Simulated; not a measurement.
System: HgPd, space group P4/mmm (No. 123).

The given structure:
```cif
data_structure
_symmetry_space_group_name_H-M 'P 1'
_symmetry_Int_Tables_number 1
_cell_length_a 3.0300
_cell_length_b 3.0300
_cell_length_c 3.6920
_cell_angle_alpha 90.000
_cell_angle_beta 90.000
_cell_angle_gamma 90.000
_cell_volume 33.89
loop_
_atom_site_label
_atom_site_type_symbol
_atom_site_fract_x
_atom_site_fract_y
_atom_site_fract_z
_atom_site_occupancy
Hg1 Hg 0.00000 0.00000 0.00000 1
Pd1 Pd 0.50000 0.50000 0.50000 1
```

Input of one of the runs behind the figure:
```
crystal:
  lattice:
    - [3.0299525574, 0.0, 0.0]
    - [0.0, 3.0299525574, 0.0]
    - [0.0, 0.0, 3.692]
  atoms:
    - { symbol: Hg, position: [0.0, 0.0, 0.0] }
    - { symbol: Pd, position: [0.5, 0.5, 0.5] }
kpoints:
  mp_grid: { grid: [11, 11, 9] }
  band_path:
    path:
      - [0.0, 0.0, 0.0]
      - [0.0, 0.5, 0.0]
      - [0.5, 0.5, 0.0]
      - [0.0, 0.0, 0.0]
      - [0.0, 0.0, 0.5]
      - [0.0, 0.5, 0.5]
      - [0.5, 0.5, 0.5]
      - [0.0, 0.0, 0.5]
      - [0.0, 0.5, 0.0]
    npoints: 14
scf:
  occupations: { method: fermi_dirac, width: 0.05 }
hamiltonian:
  xc: pbesol
  pseudopotentials: { kind: paw }
output:
  forces: true
  stress: true
  eigenvalues: true
  efg: { contact_densities: true }
  populations: true
  bader: true
  dos: { projected: true, de: 0.2, e_range: [-14, 8] }
  write_density: true
  write_potential: true
  elf: true
  volumetric_format: npy
```

Launched with:
```bash
dft run input.yaml --threads 1 --pin off --max-ram 3072MiB --backend cpu --events-out ev --progress --plain --runs-dir out
```

How it was computed, with an electronic-structure code: periodic Kohn-Sham DFT of a crystal at fixed atoms, scaled to the stated factor times the given cell; pressure positive in compression. Level: PBEsol, no spin-orbit coupling.

- method: frozen-core PAW
- relativity: scalar
- k mesh: 11×11×9
- occupations: Fermi–Dirac
- smearing width: 0.05 eV
- wave cutoff: 420 eV
- PAW set: soft_2

V(given) is 16.95 Å³/atom.

What does the calculation give for the pressure and largest field gradient Vzz against V/V(given)? The V/V(given) takes the values 0.94, 0.96, 0.98, 0.99, 1.00, 1.01, 1.02, 1.04, 1.06.

The pressure falls from 10.9 GPa at V/V(given) 0.94 to −7.2 GPa at 1.06, and changes sign near 1.00. The largest field gradient Vzz rises from −9.777 1e21 V/m² at V/V(given) 0.94 to −8.905 1e21 V/m² at 1.06. The volume at zero pressure from a fit of the pressures is 16.9 Å³/atom. The bulk modulus from that fit is 146 GPa.

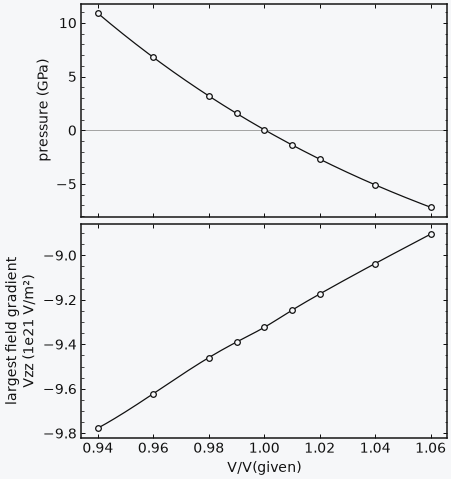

Caveats: PAW files made with PBE; field gradient without spin-orbit coupling on heavy atoms; no gap: field gradients move with the k mesh; no spin-orbit coupling on heavy atoms; the atomic fractions, and in a volume scan the shape, are frozen while scaling, which makes layered, chain and framework solids too stiff.

Time and hardware: 9 timed runs behind this (inputs of 2 atoms) took 4.1 to 13 s of wall time each (median 4.5 s), on one thread of Intel Xeon Platinum 8488C (Sapphire Rapids). The hosts were shared with other jobs. The program was a development build.
